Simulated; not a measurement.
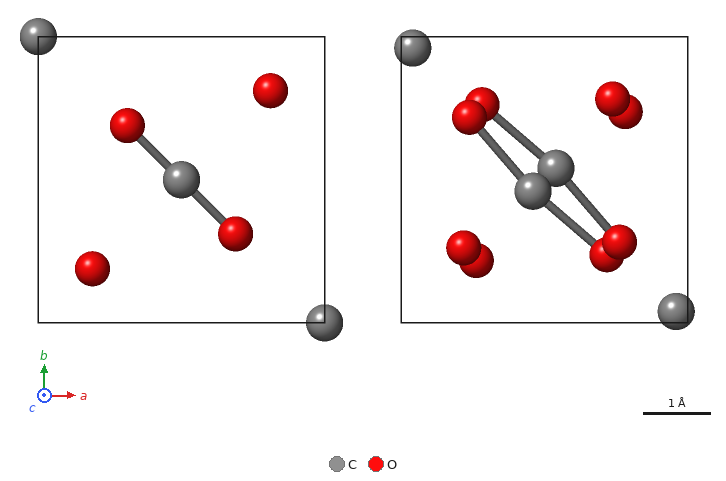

Two geometries of solid CO2 (set up in P4_12_12), drawn at one scale. One is the start of a relaxation, the other its converged end. The picture is a ball-and-stick view of the cell of the calculation, seen along the c axis.

All numbers below come from DFT, PBE, plane-wave PAW, default files, scalar-relativistic. Settings: plane-wave cutoff 420 eV; k-point mesh 5 × 5 × 4; occupations fermi dirac; smearing width 0.02 eV; no spin polarisation; atoms relaxed in a fixed cell; force threshold 0.02 eV/Å; at most 60 steps.

Q: Which of the two is the end point?

A: The left one is the relaxed one. The largest moves, 0.35 Å, are those of O atoms. By element the largest moves are O 0.35 Å, C 0.24 Å. The cell stays as it was. Near-neighbour distances that change, for instance: C–O 1.477 → 1.159 Å. Among the angles between lasting bonds that change: O–C–O 171.4° → 179.9°. The space group (tolerance 0.01 Å) goes from P4_12_12 (No. 92) to P4_2/mnm (No. 136). The energy falls by 1734 meV per atom in 4 accepted moves (5 points after the start). The largest force component goes from 6.8 to 0.013 eV/Å. 1 step only repeated the SCF at the same geometry. The run took 42 s on 1 thread of Intel(R) Xeon(R) Platinum 8488C (Sapphire Rapids), on a shared host, peak memory 0.41 GiB.
